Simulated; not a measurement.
A series of calculations on TaNi2

**1. Relaxation**

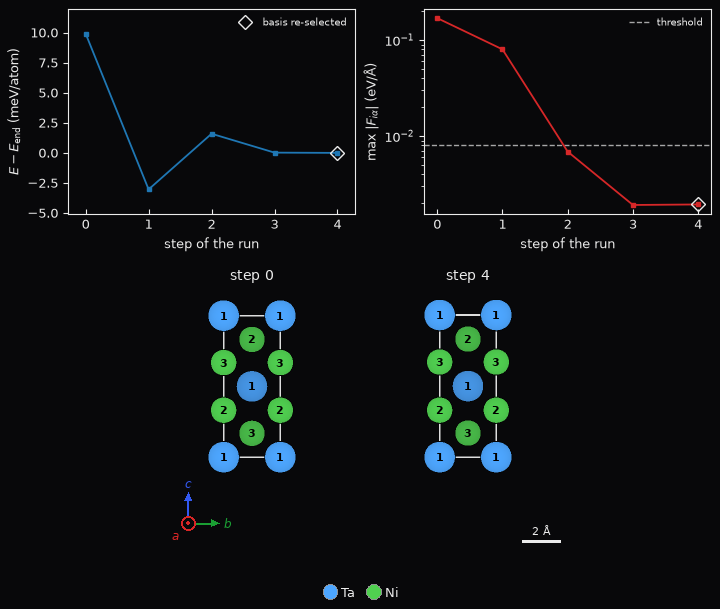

First and last geometry of a relaxation of solid TaNi₂ (set up in I4/mmm), with the history of the run. A spheres-only model of the conventional cell (2 times the calculation's cell), seen along the a axis. Lengths and directions refer to the drawn axes.

Case: relaxed at 40 GPa.

These are results of an electronic-structure code, DFT PBEsol, scalar-relativistic, plane waves, PAW, not measurements. Set-up: plane-wave cutoff 420 eV; k-point mesh 18 × 18 × 18; occupations gaussian; smearing width 0.1 eV; target pressure 40 GPa; no spin polarisation; cell and atoms relaxed; force threshold 0.008 eV/Å; at most 50 steps.

**What do the curves and the structures tell?**

It converged. After 3 accepted moves (4 points after the start) the energy has fallen by 9.9 meV per atom. With the target pressure of 40 GPa, the enthalpy E + pV changes by −0.8 meV per atom. The largest force component goes from 0.17 to 0.0019 eV/Å. Pressure: 41.63 GPa at the start and 39.99 GPa at the end. The SCF was repeated once at an unchanged geometry on a basis and grid sized afresh for the cell, which shifted the energy by less than 0.05 meV per atom at most. The largest moves relative to the cell, 0.008 Å, are those of Ni2 and Ni3. Ni2 goes along −c. Ta stays in place. The volume changes by +0.3 %, with a = b 2.997 → 2.995 Å (−0.1 %), c 7.486 → 7.518 Å (+0.4 %). Among the contacts that change: Ni2–Ni3 2.519 → 2.546 Å, Ni2–Ni3 (another image) 2.447 → 2.440 Å, Ta1–Ni2 2.465 → 2.471 Å. The space group stays I4/mmm (No. 139). The run took about 90 core-seconds on a shared host.

**2. A change**

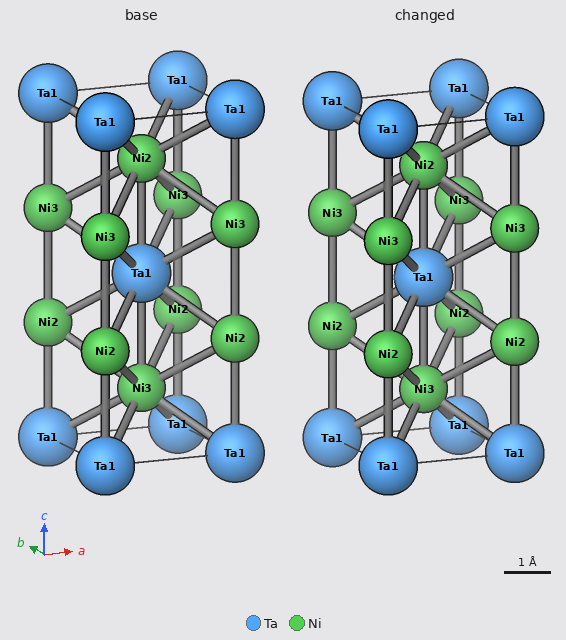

Left: a crystal of TaNi2 (set up in I4/mmm). Right: the same structure after one change, at the same scale. The picture is a ball-and-stick view of the conventional cell (2 times the calculation's cell), seen slightly off an axis. Lengths and directions refer to the drawn axes.

Level of theory: DFT PBEsol, scalar-relativistic, plane waves, PAW. Settings: plane-wave cutoff 420 eV; k-point mesh 18 × 18 × 18; occupations gaussian; smearing width 0.1 eV; no spin polarisation.

The crystal is put under a hydrostatic pressure of 20 GPa. Cell and atoms are relaxed at that pressure.

> What does the change do?

It costs 51.9 meV per atom. Pressure: 0.0 GPa before, 20.0 GPa after. Cell: a = b 3.136 → 3.056 Å (−2.5 %), c 7.793 → 7.634 Å (−2.0 %). Volume −7.0 %. The largest moves relative to the cell, 0.013 Å, are those of Ni2 and Ni3. Ni2 goes along −c. Ta stays in place. Near-neighbour distances before and after: Ni–Ni 2.570 → 2.496 Å, Ni–Ta 2.598 → 2.533 Å, Ni–Ta 2.569 → 2.514 Å, Ni–Ni 2.596 → 2.569 Å. The space group stays I4/mmm (No. 139).

**3. Series**

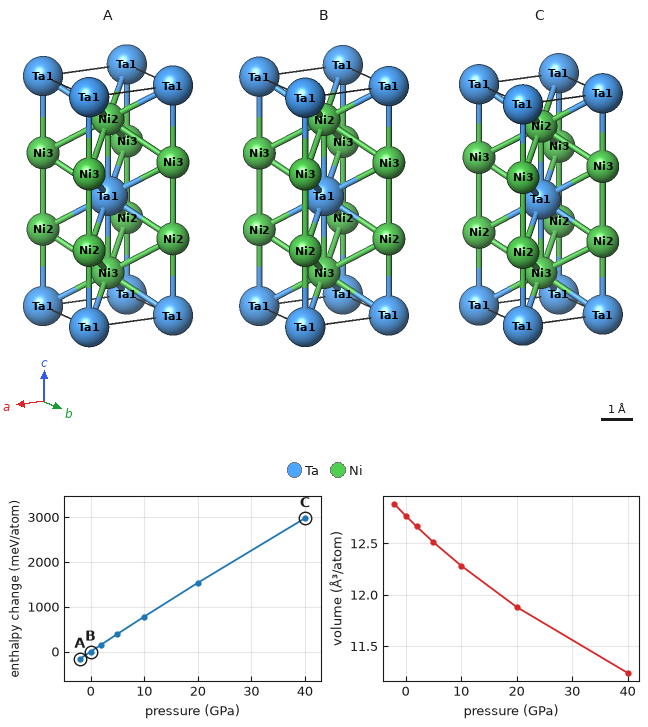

Members of a series of calculations on solid TaNi$_{2}$ (set up in I4/mmm), marked on the first curve. A ball-and-stick model of the conventional cell (2 times the calculation's cell), seen from a free direction. Lengths and directions refer to the drawn axes.

Level of theory: DFT PBEsol, scalar-relativistic, plane waves, PAW. Set-up: plane-wave cutoff 420 eV; k-point mesh 18 × 18 × 18; occupations gaussian; smearing width 0.1 eV; no spin polarisation.

**How does the crystal respond to pressure?**

The structure is relaxed at several pressures. A (pressure −2.0 GPa): enthalpy change −160 meV/atom, volume 12.88 Å³ per atom. B (pressure 0.0 GPa): enthalpy change 0.0 meV/atom, volume 12.77 Å³ per atom. C (pressure 40.0 GPa): enthalpy change 2976 meV/atom, volume 11.24 Å³ per atom. The rest compares A with C. Cell: a = b 3.145 → 2.995 Å (−4.8 %), c 7.815 → 7.518 Å (−3.8 %). Volume −12.7 %. Among the bonded contacts that change: Ni–Ni 2.579 → 2.440 Å, Ni–Ta 2.607 → 2.486 Å, Ni–Ta 2.576 → 2.471 Å.
